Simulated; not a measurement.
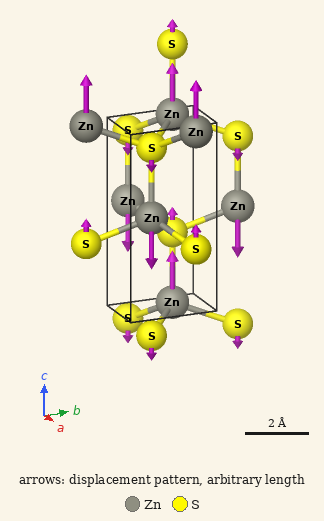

One vibrational mode of crystalline ZnS relaxed at 5 GPa at the zone centre. The purple arrows give the relative displacements of the atoms. The picture is a ball-and-stick view of the cell of the calculation, seen slightly off an axis.

Computed with DFT PBEsol, scalar-relativistic, plane waves, PAW.

Input
```yaml
crystal:
  lattice:
    - [3.7089939137, 0.0, 0.0]
    - [-1.8544969568, 3.2120829518, 0.0]
    - [0.0, 0.0, 6.101872323]
  atoms:
    - { symbol: Zn, position: [0.3333333333, 0.6666666667, 0.0058263464] }
    - { symbol: Zn, position: [0.6666666667, 0.3333333333, 0.5058263464] }
    - { symbol: S, position: [0.3333333333, 0.6666666667, 0.3791736536] }
    - { symbol: S, position: [0.6666666667, 0.3333333333, 0.8791736536] }
basis:
  ecutwfc: 420
kpoints:
  mp_grid: { grid: [12, 12, 6] }
hamiltonian:
  xc: pbesol
scf:
  occupations: { method: fixed }
output:
  eigenvalues: true
phonons:
  method: dfpt
  dielectric: true
  rigid_motions: translations
  eigenvectors: true
```

Command:
```bash
dft run input.yaml --threads 1 --pin off --max-ram 3072MiB --backend cpu --events-out ev --progress --plain --runs-dir out
```

Frequencies are those without the non-analytic (LO–TO) term.

Describe the mode and give its frequency.

Answer. This is the B₁ mode at 205 cm⁻¹, optical level 2 of 6, counted from below, silent by symmetry (neither infrared- nor Raman-active). All motion is along c; atoms of one kind move against one another, with no net shift of any sublattice; the kinetic energy is shared as Zn 95 %, S 5 %.

Time and hardware: a run of the PBEsol phonon calculation behind this needed 6.4 min of wall time on one thread of Arm Neoverse V2, with a peak memory of 1.8 GiB. The host was shared, and the program was a development build.
